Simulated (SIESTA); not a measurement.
# MoTe2: 7 runs along one coordinate

System: MoTe2 (P6₃/mmc, 6 atoms in the cell).
Method: Kohn-Sham DFT of a periodic cell, PBEsol, PseudoDojo 0.4 standard, converted to PSML, no spin polarisation (SIESTA 5.4.2).

The 7 runs differ only in the geometry, by an even scaling of the cell at fixed fractional positions. The structure derives from an entry of the Crystallography Open Database.

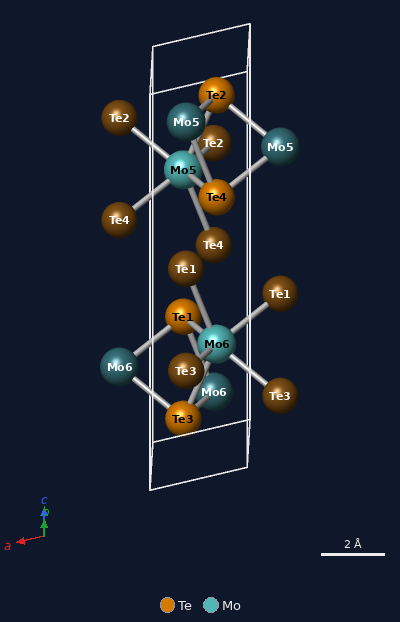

Figure 1. The structure of run 4 (ball-and-stick view of the cell of the calculation, seen at an oblique angle; neighbours outside the cell are drawn fainter; atoms are numbered from 1 in the order of the input). An atom can appear more than once, as a periodic image.

## Input of run 4
```
SystemName                      Te2Mo
SystemLabel                     Te2Mo
NumberOfSpecies                 2
NumberOfAtoms                   6
%block ChemicalSpeciesLabel
  1  52 Te
  2  42 Mo
%endblock ChemicalSpeciesLabel

LatticeConstant                 1.0 Ang
%block LatticeVectors
     3.5182000000     0.0000000000     0.0000000000
    -1.7591000000     3.0468505756     0.0000000000
     0.0000000000     0.0000000000    13.9736000000
%endblock LatticeVectors
AtomicCoordinatesFormat         Fractional
%block AtomicCoordinatesAndAtomicSpecies
     0.6666666667     0.3333333333     0.3790000000  1  Te
     0.3333333333     0.6666666667     0.8790000000  1  Te
     0.6666666667     0.3333333333     0.1210000000  1  Te
     0.3333333333     0.6666666667     0.6210000000  1  Te
     0.6666666667     0.3333333333     0.7500000000  2  Mo
     0.3333333333     0.6666666667     0.2500000000  2  Mo
%endblock AtomicCoordinatesAndAtomicSpecies

%block kgrid.MonkhorstPack
    7   0   0  0.0
    0   7   0  0.0
    0   0   2  0.0
%endblock kgrid.MonkhorstPack
XC.Functional                   GGA
XC.Authors                      PBEsol
PAO.BasisSize                   DZP
PAO.EnergyShift                 0.003 Ry
Mesh.Cutoff                     800 Ry
OccupationFunction              FD
ElectronicTemperature           0.05 eV
MaxSCFIterations                120
SCF.MustConverge                false
SCF.Mixer.Method                Pulay
SCF.Mixer.Weight                0.25
SCF.Mixer.History               8
SCF.DM.Tolerance                5.0e-05
SCF.H.Tolerance                 1.0e-03 eV
WriteForces                     true
Charge.Mulliken                 end
%block PAO.Basis
  Te 4
  n=5 0 2
    5.613 0.000
  n=5 1 2
    7.253 0.000
  n=4 2 2
    3.260 0.000
  n=5 2 1
    7.253
  Mo 5
  n=4 0 2
    3.234 0.000
  n=5 0 2
    8.897 0.000
  n=4 1 2
    3.729 0.000
  n=5 1 1
    8.897
  n=4 2 2
    6.735 0.000
%endblock PAO.Basis
```

Command:
```bash
siesta Te2Mo.fdf > Te2Mo.out 2>&1
```

Run 3 differs from it as follows:
```diff
-     3.5182000000     0.0000000000     0.0000000000
-    -1.7591000000     3.0468505756     0.0000000000
-     0.0000000000     0.0000000000    13.9736000000
+     3.4945872080     0.0000000000     0.0000000000
+    -1.7472936040     3.0264012979     0.0000000000
+     0.0000000000     0.0000000000    13.8798146239
```

## Results, with one run withheld

| run | volume per atom (Å³) | free energy per atom, from the lowest run given (meV) | pressure (GPa) | gap on the mesh (eV) |
| --- | --- | --- | --- | --- |
| 1 | 23.467 | 54.44 | 9.85 | 0.80 |
| 2 | 23.966 | 28.57 | 6.81 | 0.81 |
| 3 | 24.466 | ? | ? | ? |
| 4 | 24.965 | 2.45 | 1.86 | 0.83 |
| 5 | 25.464 | 0.00 | −0.28 | 0.84 |
| 6 | 25.963 | 4.00 | −2.22 | 0.84 |
| 7 | 26.463 | 13.61 | −3.88 | 0.85 |

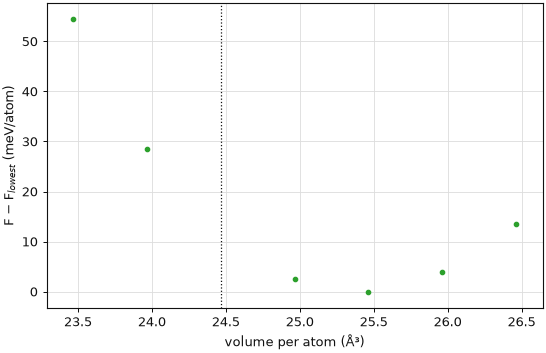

Figure 2. Free energy per atom of the runs given; the dotted line marks run 3.

Estimate the energy of run 3 from the others.

A cubic polynomial in V^(−2/3) (the Birch–Murnaghan form), fitted to the 6 runs given, misses them by at most 0.11 meV per atom. With x = V^(−2/3) − 0.11693 Å⁻², it reads F = 1.8579 + 3213.8 x + 1.3896e+06 x² + 4.0701e+06 x³ (meV per atom). At run 3 it gives 11.57 meV per atom, and the run itself gives 11.72. The slope of the fit gives a pressure −dF/dV of 4.17 GPa there, and the run prints 4.12 GPa. The fit has its minimum at 25.387 Å³ per atom, where V d²F/dV² gives 103 GPa. Cell shape and fractional positions are held, so this is the stiffness under even scaling; the relaxed bulk modulus wasn't computed and can be far lower in a crystal of layers, chains or molecules like this one. The gap on the mesh goes, without turning, from 0.80 eV in run 1 to 0.85 eV in run 7; run 3 has 0.82 eV. These are gaps of this functional on this mesh, which can miss the band edges; they aren't the measured gap.

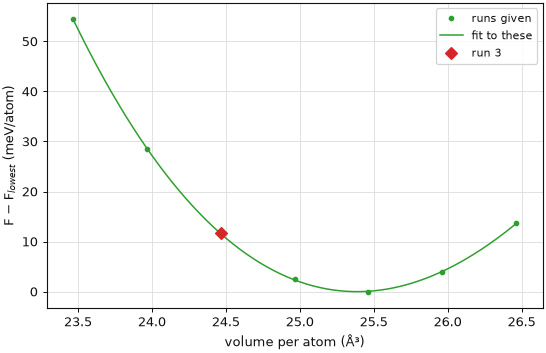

Figure 3. The fit and the withheld run.

## Some lines of the output (run 3)
```
[...]
outcell: Cell volume (Ang**3)        :    146.7932
stepf: Fermi-Dirac step function
siesta: Etot    =    -15209.001083
siesta: FreeEng =    -15209.001106
        iscf     Eharris(eV)        E_KS(eV)     FreeEng(eV)     dDmax    Ef(eV) dHmax(eV)
siesta: E_KS(eV) =           -15217.4995
siesta: E_KS - E_eggbox =    -15217.4995
siesta: Etot    =    -15217.499514
siesta: FreeEng =    -15217.499541
siesta:         Fermi =      -4.286516
siesta: Cell volume =        146.793242 Ang**3
    Orbital volume contribution        =           6.885754 eV
```

Notes: Points of doubt noted for this run: mulliken charges mean little with such far-reaching orbitals. With a small basis of atomic orbitals these values can differ much from converged plane-wave results.

Run times: 7 timed runs behind this (PBEsol single point; inputs of 6 atoms) needed 2 to 2.3 min of wall time each (median 2.1 min), on one thread of Arm Neoverse V2. The hosts were shared with other jobs.
